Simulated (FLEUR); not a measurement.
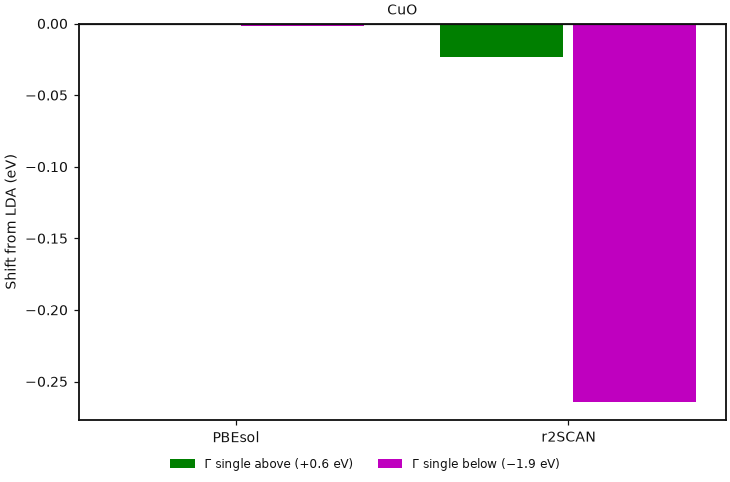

Levels near the Fermi level of CuO, space group Cccm, 4 atoms in the primitive cell (a = 2.93 Å, b = 2.93 Å, c = 5.16 Å, α = 90.00°, β = 90.00°, γ = 94.49°), a metal, by three methods on one cell, as shifts from LDA. Each level is counted from the Fermi level of its run and named by k point, degeneracy (spin aside) and side; the legend gives its LDA energy.

Which method departs most from LDA, and how?

r2SCAN: it moves Γ single above by −0.02 eV and Γ single below by −0.26 eV. At these levels the other method stays within 0.00 eV of LDA.

| method | Γ single above (eV) | Γ single below (eV) |
| --- | --- | --- |
| LDA | 0.61 | −1.85 |
| PBEsol | 0.61 | −1.86 |
| r2SCAN | 0.59 | −2.12 |

Settings. LDA: all-electron, 9×9×5 k mesh, Fermi-Dirac smearing of 0.05 eV (FLEUR MaX-R8.1 (later development tree)). PBEsol: all-electron, 9×9×5 k mesh, Fermi-Dirac smearing of 0.05 eV (FLEUR). r2SCAN: all-electron, 9×9×5 k mesh, Fermi-Dirac smearing of 0.05 eV (FLEUR MaX-R8.1 (later development tree)). No run carries moments or holds spin-orbit coupling.

The run has no spin polarisation, though such a crystal can be magnetic. Semilocal functionals often make such compounds metallic where correlation or magnetic order opens a gap, which also shifts bond lengths. The usual form of CuO is monoclinic. r2SCAN: the meta-GGA is that of a development version, with a GGA for the radial functions and cores and without core tails. The Fermi levels are those of this mesh and smearing.

Wall times with 4 atoms in the input: r2SCAN band structure, 3 min on one thread of Intel Xeon 6975P-C (Granite Rapids); PBEsol band structure, 4.3 min on one thread of Arm Neoverse V2; LDA band structure, 4.7 min on one thread of Arm Neoverse V2. Launch command: `inpgen -f crystal.txt -profile fastHighL; fleur_MPI; fleur_MPI (bands)`. Each time covers all that its run computed. The hosts were shared with other jobs.
